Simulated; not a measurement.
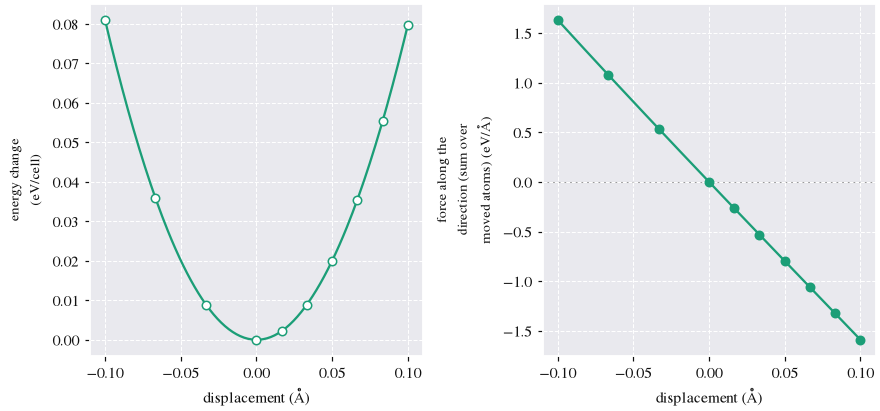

The figure shows the energy change and force along the direction (sum over moved atoms) against displacement for Te₂Mo, space group P6_3/mmc (No. 194).

The given structure:
```xyz
6
Lattice="3.5182 0.0000 0.0000 -1.7591 3.0469 0.0000 0.0000 0.0000 13.9736" Properties=species:S:1:pos:R:3 pbc="T T T"
Te    0.0000    2.0312    8.6776
Te    1.7591    1.0156    1.6908
Te    0.0000    2.0312   12.2828
Te    1.7591    1.0156    5.2960
Mo    0.0000    2.0312    3.4934
Mo    1.7591    1.0156   10.4802
```

How it was computed, with an electronic-structure code: one atom of a crystal moved along a line, all else fixed, by plane-wave density functional theory with PAW datasets, free energies less that of the undisturbed cell; scalar-relativistic. Level: LDA, no spin polarisation.

wave cutoff 420 eV; k mesh 12×12×2; occupations Gaussian; smearing width 0.05 eV; k shift (0, 0, 0) (mesh steps); start as given; moved atom 5; direction (0.5774, 0.5774, 0.5774) (Cartesian unit vector).

Question: Does the undistorted structure sit at the bottom of the curve?

Answer: Yes: the energy rises on both sides of the starting structure, which is therefore a minimum along this path.

Question: How does the force along the direction (sum over moved atoms) vary with displacement?

Answer: It falls from 1.63 eV/Å at displacement −0.1000 Å to −1.59 eV/Å at 0.1000 Å, and changes sign near 0.000 Å.

Note: reference crystal is not relaxed.

The computed values:

```tsv
displacement (Å)	energy change (eV/cell)	force along the direction (sum over moved atoms) (eV/Å)
-0.1000	0.0810	1.63
-0.0667	0.0359	1.08
-0.0333	0.0089	0.54
0.0000	0.0000	0.00
0.0167	0.0022	-0.27
0.0333	0.0089	-0.53
0.0500	0.0200	-0.80
0.0667	0.0355	-1.06
0.0833	0.0553	-1.33
0.1000	0.0797	-1.59
```

Timing: 10 of the runs behind this (LDA single point; inputs of 6 atoms) took 8.9 to 86 s of wall time each (median 64 s), on 2 threads of Arm Neoverse V1. Launch command: `dft run input.yaml --threads 2 --pin off --max-ram 5120MiB --backend cpu --events-out ev --progress --plain --runs-dir out`. The hosts were shared with other jobs. The program was a development build.
